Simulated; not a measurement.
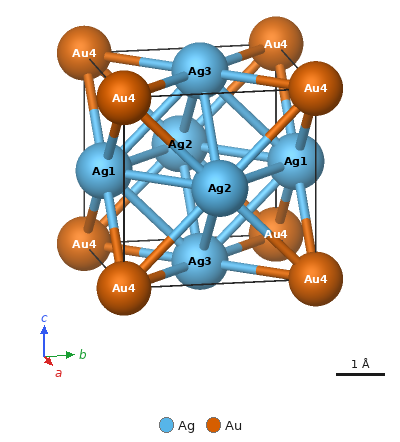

The structure (ball-and-stick view of the cell of the calculation, seen slightly off an axis; atoms are numbered from 1 in the order of the input). Near neighbours in the crystal (not all of them lie inside the picture): Ag has 8 Ag at 2.90 Å and 4 Au at 2.90 Å; Au has 12 Ag at 2.90 Å.

**Band-structure calculation of Ag$_{3}$Au**

- system: Ag$_{3}$Au (Pm-3m, 4 atoms in the cell)
- method: DFT r2SCAN, scalar-relativistic, plane waves, PAW, no spin polarisation

The structure derives from a Materials Project entry. Figures and captions count atoms from 1; the log counts them from 0 in places.

## Log
```
scf.n_extra_bands = 10 over 38 filled bands (N_el = 76.0): the run solves 48 bands
Engine: dft, aarch64-unknown-linux-gnu
Pseudopotentials: kind: paw
Pseudopotential: Ag, paw, valence charge 19, recommended cutoff 500 eV (meta_gga), Ag.paw
Pseudopotential: Au, paw, valence charge 19, recommended cutoff 500 eV (meta_gga), Au.paw
Functional definition: r2SCAN
  parameter k0 = 0.174
  parameter k1 = 0.065
  parameter a1 = 4.9479
  exchange = r2scan_x(k0 = k0, k1 = k1, a1 = a1)
  correlation = r2scan_c
Crystal: 4 atoms, lattice volume = 69.293 Å³
Basis set: ecut = 500 eV, 1791 PW (Γ), exchange–correlation on 120×120×120 points (64 copies of the dense FFT grid, shifted against one another)
Bands: 48, of which v1, the nominal top of the filled ones, is band 38 counted from 1 (37 counted from 0)
Symmetry: 48 space group operations
Space group: Pm-3m (ITA 221), of the structure as read, at distance tolerance 4.1e-5 Å
k-points: 56 of 1000
Non-local potential: Ag, projectors of the file, l = 0: 3, l = 1: 2, l = 2: 2, l = 3: 1
Non-local potential: Au, projectors of the file, l = 0: 3, l = 1: 2, l = 2: 2, l = 3: 1
PAW form: soft (Blöchl's): semilocal exchange-correlation on the pseudo side does not see the compensation charge
PAW frozen core: Ag, regenerated for the run's functional (the file was generated under x = pbe(κ = 0.804, μ = 0.2195149727645171), c = pbe(β = 0.06672455060314922))
PAW frozen core: Au, regenerated for the run's functional (the file was generated under x = pbe(κ = 0.804, μ = 0.2195149727645171), c = pbe(β = 0.06672455060314922))
PAW one-centre angular grid: Ag, 590 points (default); XC on 160 Gauss nodes
PAW one-centre angular grid: Au, 590 points (default); XC on 160 Gauss nodes
Initial density: superposition of atomic densities (neutral atoms: chi_scale 0, normalization atom), corrected by the library's trained network
Initial wavefunctions: pseudopotential atomic-orbital guess
Functional: x = r2scan, c = r2scan; τ floored in thin density (d = 2e-4 eV/Å³)
SCF iter   1: F=—  HF=-35975.594353 eV  |F-HF|=—  |Δ(HF+E_count)|=         —  Δρ=1.30e-2  dr2=1.25e-1  dr2_τ=9.06e-3  ethr=1.77e-3  ⟨swp⟩=5.8  Hψ=8994  notcnv=0  defer=71
preconditioner: auto → Kerker (q_TF=auto, 2.771 Å⁻¹)  [metal: Δε(μ)=0.030 eV  Ē_g=12.782 eV  σ=0.100 eV  W_gap=0.17  n_scr=26 (ndim 8)  ℏωp=29.6 eV  f_vac=0.000  D(μ)=1.17/eV (n_scr^D=6)]
SCF iter   2: F=—  HF=-35975.571818 eV  |F-HF|=—  |Δ(HF+E_count)|=   2.25e-2  Δρ=5.87e-3  dr2=2.15e-2  dr2_τ=3.05e-3  ethr=1.64e-4  ⟨swp⟩=2.2  Hψ=4034  notcnv=0  defer=124
SCF iter   3: F=—  HF=-35975.572145 eV  |F-HF|=—  |Δ(HF+E_count)|=   3.27e-4  Δρ=2.13e-3  dr2=2.75e-3  dr2_τ=1.18e-4  ethr=2.82e-5  ⟨swp⟩=2.2  Hψ=3121  notcnv=0  defer=124
SCF iter   4: F=—  HF=-35975.572590 eV  |F-HF|=—  |Δ(HF+E_count)|=   4.45e-4  Δρ=6.75e-4  dr2=2.40e-4  dr2_τ=2.05e-5  ethr=3.62e-6  ⟨swp⟩=2.0  Hψ=4577  notcnv=0  defer=124
SCF iter   5: F=—  HF=-35975.572634 eV  |F-HF|=—  |Δ(HF+E_count)|=   4.44e-5  Δρ=2.60e-4  dr2=4.60e-5  dr2_τ=2.93e-6  ethr=3.16e-7  ⟨swp⟩=2.2  Hψ=3852  notcnv=0  defer=124
SCF iter   6: F=—  HF=-35975.572690 eV  |F-HF|=—  |Δ(HF+E_count)|=   5.55e-5  Δρ=1.03e-4  dr2=8.63e-6  dr2_τ=3.79e-7  ethr=6.06e-8  ⟨swp⟩=2.0  Hψ=4600  notcnv=0  defer=124
SCF iter   7: F=—  HF=-35975.572691 eV  |F-HF|=—  |Δ(HF+E_count)|=   1.56e-6  Δρ=3.16e-5  dr2=9.16e-7  dr2_τ=5.50e-8  ethr=1.14e-8  ⟨swp⟩=2.0  Hψ=3701  notcnv=0  defer=124
SCF iter   8: F=-35975.572692 eV  HF=-35975.572692 eV  |F-HF|=7.79e-10  |Δ(HF+E_count)|=   1.82e-7  Δρ=1.03e-5  dr2=9.98e-8  dr2_τ=2.41e-9  ethr=1.32e-10  ⟨swp⟩=11.1  Hψ=19143  notcnv=0
SCF 1 converged in 8 iterations: F = -35975.572692 eV  dr2 = 9.98e-8
  greatest PAW one-centre occupation: 1.003 electrons in one spin orbital (limit 2), on the Au atom at site 3 (counted from 0), in its partial waves of l = 0
NSCF: frozen V_eff on 86 k-points
NSCF: frozen V_eff on 120 k-points
SCF converged after 8 iterations
Free energy (F): -35975.572692 eV
Harris-Foulkes:  -35975.572692 eV  (|F-HF|=7.79e-10)
Internal energy: -35975.566490 eV  (E = F + TS)
E sigma→0 (E₀):  -35975.569591 eV
Entropy (-TS):   -0.006202 eV (-1.550 meV/atom)
Fermi energy:    17.738814 eV
--- Per-component energies (eV) ---
  E_band       = -1013.821943
  E_kinetic    = 2189.656406
  E_local      = -8404.004266  (includes V_loc(G=0)·N_el)
  E_nonlocal   = 319.549775
  E_hartree    = 3778.169775
  E_xc         = -753.552903
  E_vxc        = -1095.581969  (∫ρ·V_xc dr)
  E_paw        = -21498.490398  (= ΣΔE_a)
  E_vpaw       = -1657.523831  (= ΣTr[D̂ρ^β])
  E_aug_tail   = 0.000917  (compensation charges beyond the density's cutoff)
  E_vtau       = 77.719043  (kinetic-family band-sum trace: ∫τ·v_τ [+ j·A + Jᵃ·Aᵃ] dr)
  E_ewald      = -11605.191541
  E_core_change = -1.704256  (= ΣΔE_core)
  E_smearing   = -0.006202  (= −TS)
  E_closure    = 0.000000  (closes the sum)
  Σ components = -35975.572692   (vs F -35975.572692, Δ=0.00e0)
--- Forces (eV/Å), atoms counted from 1 ---
  atom   1  Ag     0.00000000    -0.00000000     0.00000000
  atom   2  Ag     0.00000000    -0.00000000     0.00000000
  atom   3  Ag    -0.00000000    -0.00000000     0.00000000
  atom   4  Au    -0.00000000     0.00000000     0.00000000
  max |Σ_I F_I| component: 5.73e-29 eV/Å
--- Stress (GPa, compression-positive) ---
       -0.004643       0.000000       0.000000
       -0.000000      -0.004643       0.000000
        0.000000       0.000000      -0.004643
  P = ⅓ Tr σ = -0.0046 GPa (-0.046 kbar)
--- Band table (eV; the first three rows and the last of 56) ---
  k-point 0: bands = ["-89.8769", "-76.8450", "-76.8285", "-76.8285", "-40.7368", "-40.7368", "-40.7368", "-39.5143", "-39.5143", "-39.5143", "-39.4409", "-39.4409", "-39.4409", "-39.4068", "-39.4068", "-39.4068", "9.3185", "10.9713", "10.9713", "10.9780", "11.1086", "11.1086", "11.1086", "12.7135", "12.7135", "12.7135", "13.7829", "13.7829", "14.4549", "14.6842", "14.6842", "14.6842", "14.8651", "14.8651", "15.2883", "15.2883", "15.2883", "19.3903", "19.3903", "19.3903", "23.2193", "25.1403", "25.1403", "28.6344", "28.6344", "28.6344", "28.6603", "28.6603"]
  k-point 1: bands = ["-89.8769", "-76.8446", "-76.8289", "-76.8285", "-40.7366", "-40.7366", "-40.7366", "-39.5130", "-39.5130", "-39.5119", "-39.4412", "-39.4412", "-39.4409", "-39.4096", "-39.4079", "-39.4079", "9.4273", "11.0198", "11.0302", "11.0373", "11.1435", "11.1630", "11.1630", "12.6692", "12.7542", "12.7542", "13.7389", "13.7997", "14.4113", "14.5492", "14.5492", "14.6843", "14.8033", "14.8263", "15.1256", "15.1256", "15.2875", "18.6528", "19.7011", "19.7011", "23.5114", "25.1177", "25.7526", "28.2581", "28.3519", "28.3519", "28.4252", "28.8493"]
  k-point 2: bands = ["-89.8769", "-76.8436", "-76.8299", "-76.8285", "-40.7363", "-40.7363", "-40.7361", "-39.5093", "-39.5093", "-39.5051", "-39.4423", "-39.4423", "-39.4411", "-39.4177", "-39.4109", "-39.4109", "9.7439", "11.1497", "11.1966", "11.2109", "11.2459", "11.3256", "11.3256", "12.5421", "12.8740", "12.8740", "13.6193", "13.8470", "14.1466", "14.1466", "14.2772", "14.6277", "14.6846", "14.7286", "14.7939", "14.7939", "15.2854", "17.2275", "20.4885", "20.4885", "23.7430", "25.0545", "27.3820", "27.5447", "27.5772", "27.5772", "27.9174", "29.4299"]
  k-point 55: bands = ["-89.8769", "-76.8340", "-76.8340", "-76.8340", "-40.7389", "-40.7389", "-40.7389", "-39.5596", "-39.4890", "-39.4890", "-39.4890", "-39.4246", "-39.4246", "-39.4037", "-39.4037", "-39.4037", "10.6723", "11.0414", "11.0414", "11.0414", "12.6562", "12.6562", "12.6562", "12.6747", "12.6747", "12.6747", "12.7428", "12.7428", "14.4820", "14.4820", "14.4820", "14.8787", "14.8787", "14.8787", "14.9433", "14.9433", "17.3587", "17.3587", "17.3587", "17.4555", "19.5946", "21.8541", "21.8541", "21.8541", "33.1483", "33.1483", "33.1483", "33.1839"]
--- Löwdin populations: 4 sites ---
  site symbol       q [e]
     0     Ag     18.8417
     1     Ag     18.8417
     2     Ag     18.8417
     3     Au     18.9940
  spilling = 0.006326 (of n_electrons = 76.000000)
--- Bader charges: 4 sites ---
  site symbol  charge [e]  shift [e]
     0     Ag      0.1190     0.0000
     1     Ag      0.1190     0.0000
     2     Ag      0.1190     0.0000
     3     Au     -0.3569     0.0000
  estimated error of the sums over rays = 3.0e-4 e
```

## File populations.tsv
```
# site	symbol	l	j	q
# orbitals = lowdin
# n_electrons = 76.000000
# spilling = 0.006326
0	Ag	0_4S	-	1.993873
0	Ag	0_5S	-	0.972393
0	Ag	1_4P	-	5.998545
0	Ag	2_4D	-	9.876921
1	Ag	0_4S	-	1.993873
1	Ag	0_5S	-	0.972393
1	Ag	1_4P	-	5.998545
1	Ag	2_4D	-	9.876921
2	Ag	0_4S	-	1.993873
2	Ag	0_5S	-	0.972393
2	Ag	1_4P	-	5.998545
2	Ag	2_4D	-	9.876921
3	Au	0_5S	-	1.993578
3	Au	0_6S	-	1.198087
3	Au	1_5P	-	5.997902
3	Au	2_5D	-	9.804474
```

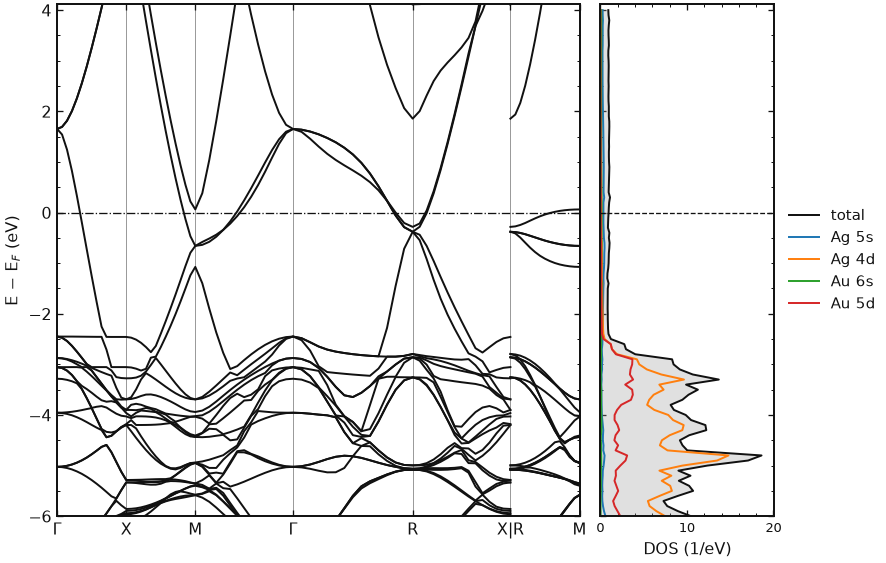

Band structure along Γ–X–M–Γ–R–X|R–M and density of states (projected on Löwdin-orthogonalised atomic shells), with energies from the Fermi level. Bands cross the Fermi level: a metal at this level of theory.

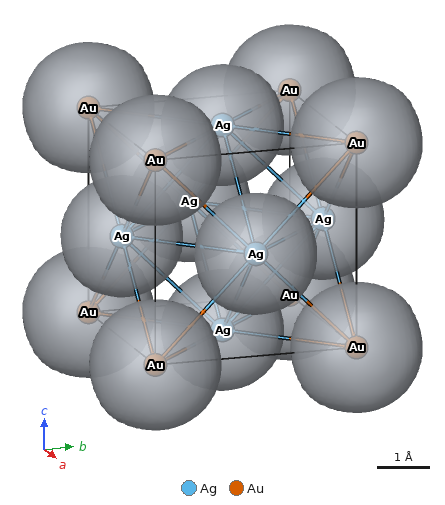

Isosurface of the valence charge density (pseudo) at 0.3 e/Å³ (grey), seen slightly off an axis. Sticks mark near contacts. The outline is the cell set on symmetry axes. At this value the density breaks into separate islands; it holds about 90 % of the electrons treated as valence (semicore included). It is pinched off along the Ag–Ag (2.90 Å) and Ag–Au (2.90 Å) contacts. On the grid the lowest density along these lines, outside the cores, is 0.2 e/Å³ (Ag–Ag, 2.90 Å) and 0.24 e/Å³ (Ag–Au, 2.90 Å). The plotted fields are those of the smooth pseudo-waves, so they aren't physical inside the PAW spheres.

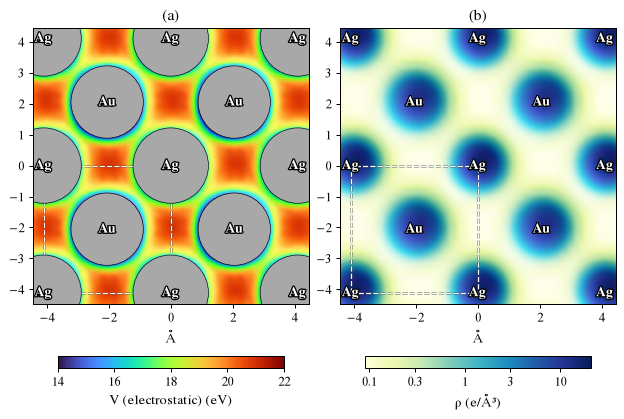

(a) electrostatic potential energy of an electron; (b) valence charge density (pseudo) on the (010) plane of the conventional cell. Grey discs, where drawn, cover atomic cores. The plane passes through Ag and Au nuclei. Ag–Au (2.90 Å): ρ at the midpoint is about 0.24 e/Å³. Away from the nuclei the density in this plane falls to 0.09 e/Å³ at its lowest. Outside the cores the potential energy rises away from the atoms and is highest about 2.0 Å from the nearest atoms; outside the discs it spans about 7 eV, and its zero is arbitrary.

The run was set up as follows.

## Input file
```yaml
crystal:
  lattice:
    - [4.107361803, 0.0, 0.0]
    - [0.0, 4.107361803, 0.0]
    - [0.0, 0.0, 4.107361803]
  atoms:
    - { symbol: Ag, position: [0.5, 0.0, 0.5] }
    - { symbol: Ag, position: [0.0, 0.5, 0.5] }
    - { symbol: Ag, position: [0.5, 0.5, 0.0] }
    - { symbol: Au, position: [0.0, 0.0, 0.0] }
basis:
  ecutwfc: 500
kpoints:
  mp_grid: { grid: [10, 10, 10] }
  band_path:
    path:
      - [[0.0, 0.0, 0.0], [0.0, 0.5, 0.0], [0.5, 0.5, 0.0], [0.0, 0.0, 0.0], [0.5, 0.5, 0.5], [0.0, 0.5, 0.0]]
      - [[0.5, 0.5, 0.5], [0.5, 0.5, 0.0]]
    npoints: 14
hamiltonian:
  xc: r2scan
scf:
  occupations: { method: gaussian, width: 0.1 }
  n_extra_bands: 10
output:
  forces: true
  stress: true
  eigenvalues: true
  populations: true
  dos: { projected: true, de: 0.02, nscf_kmesh: { grid: [15, 15, 15] } }
  bader: true
  write_density: true
  write_potential: true
  elf: true
  volumetric_format: npy
```

Command:
```bash
dft run input.yaml --threads 1 --pin off --max-ram 2560MiB --backend cpu --events-out ev --progress --plain --runs-dir out
```

## Results in brief

| quantity | value |
| --- | --- |
| outcome | converged |
| space group (tolerance 0.01 Å) | Pm-3m (221) |
| electrons treated | 76 |
| free energy | −35975.5727 eV |
| Fermi energy | 17.739 eV |
| gap on the k-point mesh | none (metallic) |
| pressure | 0.00 GPa |
| largest force (length of the vector) | under 0.001 eV/Å |
| hardware | 1 thread of an Arm (aarch64) CPU, shared host |
| wall time | 83 s |
| peak memory | 0.61 GiB |

## Notes

Spin–orbit coupling is left out, which matters for Au.
